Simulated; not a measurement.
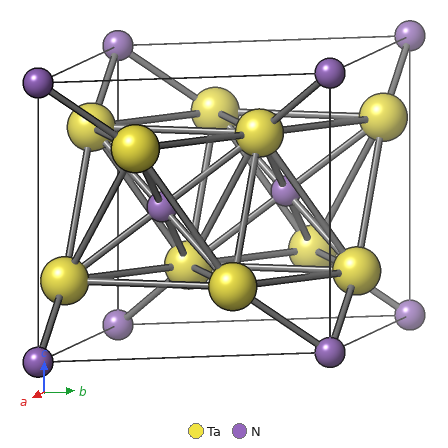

System: Ta₂N, space group P-31m (No. 162). The picture shows the cell.

Starting cell:
```yaml
crystal:
  lattice:
    - [5.26410, 0.00000, 0.00000]
    - [-2.63205, 4.55884, 0.00000]
    - [0.00000, 0.00000, 4.91260]
  atoms:
    - { symbol: Ta, position: [0.66680, 0.66680, 0.75279] }
    - { symbol: Ta, position: [0.00000, 0.33320, 0.75279] }
    - { symbol: Ta, position: [0.33320, 0.00000, 0.75279] }
    - { symbol: Ta, position: [0.33320, 0.33320, 0.24721] }
    - { symbol: Ta, position: [0.00000, 0.66680, 0.24721] }
    - { symbol: Ta, position: [0.66680, 0.00000, 0.24721] }
    - { symbol: N, position: [0.66667, 0.33333, 0.50000] }
    - { symbol: N, position: [0.33333, 0.66667, 0.50000] }
    - { symbol: N, position: [0.00000, 0.00000, 0.00000] }
```

How it was computed, with an electronic-structure code: all atoms of one element of a crystal moved along a line, all else fixed, by plane-wave density functional theory with PAW datasets, free energies less that of the undisturbed cell; scalar-relativistic. Level: PBEsol, no spin polarisation.

| setting | value |
| --- | --- |
| wave cutoff | 420 eV |
| k mesh | 12×12×8 |
| occupations | Gaussian |
| smearing width | 0.15 eV |
| k shift | (0, 0, 0) (mesh steps) |
| start | relaxed |
| moved element | Ta |
| direction | (0.4111, 0.712, 0.5693) (Cartesian unit vector) |

Predict the energy change and force along the direction (sum over moved atoms) against displacement. The displacement takes the values −0.500, −0.250, 0.000, 0.375 Å.

The energy rises on both sides of the starting structure, which is therefore a minimum along this path. The energy change is 6.90 eV/cell at displacement −0.500 Å and 3.67 eV/cell at 0.375 Å; the lowest computed point is at displacement 0.000 Å (0.00 eV/cell), and no other minimum shows among the points. The force along the direction (sum over moved atoms) falls from 31.0 eV/Å at displacement −0.500 Å to −21.0 eV/Å at 0.375 Å, and changes sign near 0.00 Å.

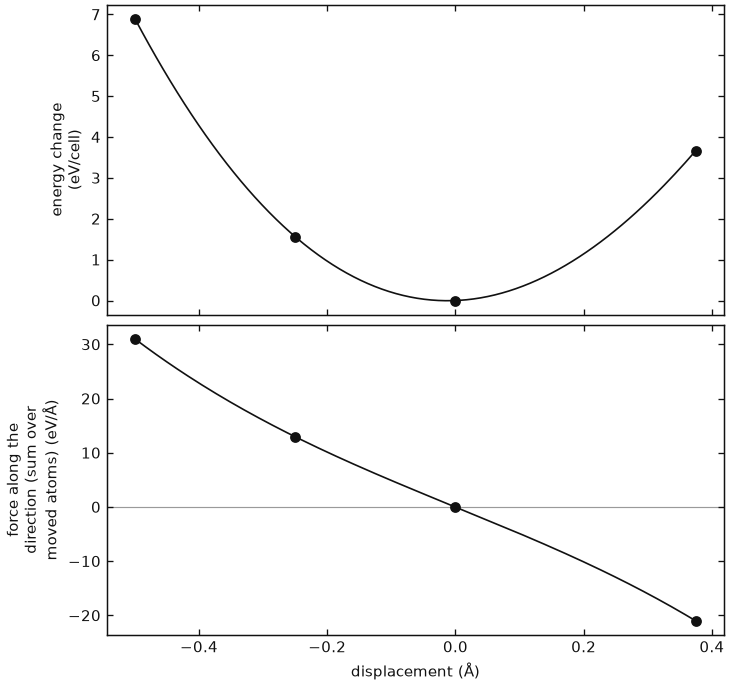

Caveats: atoms far too close at some points of the scan; no spin polarisation, a magnetic state may lie lower.

Cost: 4 of the runs behind this (PBEsol single point; inputs of 9 atoms) took 18 to 82 s of wall time each, on 2 threads of AMD EPYC 7R32 (Zen 2) or Intel Xeon Platinum 8488C (Sapphire Rapids). Launch command: `dft run input.yaml --threads 2 --pin off --max-ram 5120MiB --backend cpu --events-out ev --progress --plain --runs-dir out`. The hosts were shared, so the times are rough. The program was a development build.
